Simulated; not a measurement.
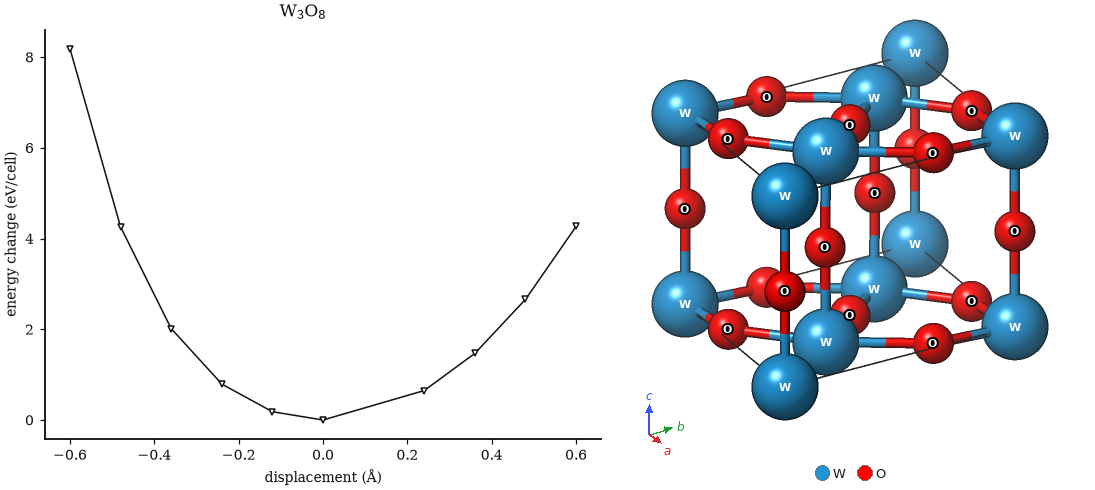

The plot gives the computed energy change against displacement for W₃O₈, space group Cmmm (No. 65). The cell is drawn beside the plot.

Structure:
```yaml
crystal:
  lattice:
    - [3.24079, -5.10406, 0.00000]
    - [3.24079, 5.10406, 0.00000]
    - [0.00000, 0.00000, 3.78186]
  atoms:
    - { symbol: W, position: [0.00000, 0.00000, 0.00000] }
    - { symbol: W, position: [0.68561, 0.31439, 0.00000] }
    - { symbol: W, position: [0.31439, 0.68561, 0.00000] }
    - { symbol: O, position: [0.50000, 0.50000, 0.00000] }
    - { symbol: O, position: [0.00000, 0.00000, 0.50000] }
    - { symbol: O, position: [0.69118, 0.30882, 0.50000] }
    - { symbol: O, position: [0.30882, 0.69118, 0.50000] }
    - { symbol: O, position: [0.04209, 0.33613, 0.00000] }
    - { symbol: O, position: [0.95791, 0.66387, 0.00000] }
    - { symbol: O, position: [0.33613, 0.04209, 0.00000] }
    - { symbol: O, position: [0.66387, 0.95791, 0.00000] }
```

Computed with an electronic-structure code: one atom of a crystal moved along a line, all else fixed, by plane-wave density functional theory with PAW datasets, free energies less that of the undisturbed cell, pressure positive in compression; scalar-relativistic. Level: PBEsol, no spin polarisation.

| setting | value |
| --- | --- |
| wave cutoff | 420 eV |
| k mesh | 8×8×10 |
| occupations | Gaussian |
| smearing width | 0.15 eV |
| k shift | (0, 0, 0) (mesh steps) |
| start | relaxed |
| moved atom | 8 |
| direction | (0.3515, 0.9362, 0) (Cartesian unit vector) |

From this curve and the settings, what does the calculation give for the force along the direction (sum over moved atoms) and pressure at the same points?

The force along the direction (sum over moved atoms) falls from 42.4 eV/Å at displacement −0.60 Å to −15.2 eV/Å at 0.60 Å, and changes sign near 0.00 Å. The pressure goes from 32.4 GPa at displacement −0.60 Å to 12.7 GPa at 0.60 Å, not monotonically, with a low of 0.0 GPa at 0.00 Å.

| displacement (Å) | force along the direction (sum over moved atoms) (eV/Å) | pressure (GPa) |
| --- | --- | --- |
| −0.60 | 42.4 | 32.4 |
| −0.48 | 24.6 | 19.0 |
| −0.36 | 13.7 | 10.1 |
| −0.24 | 7.3 | 4.5 |
| −0.12 | 3.1 | 1.3 |
| 0.00 | 0.0 | 0.0 |
| 0.24 | −5.4 | 1.8 |
| 0.36 | −8.3 | 4.5 |
| 0.48 | −11.6 | 8.1 |
| 0.60 | −15.2 | 12.7 |

Caveats: atoms far too close at some points of the scan; no spin polarisation, a magnetic state may lie lower.

Timing: 10 of the runs behind this (PBEsol single point; inputs of 11 atoms) needed 22 to 58 s of wall time each (median 42 s), on 4 threads of Arm Neoverse V2. Launch command: `dft run input.yaml --threads 4 --pin off --max-ram 9216MiB --backend cpu --events-out ev --progress --plain --runs-dir out`. The hosts were shared, so the times are rough. The program was a development build.
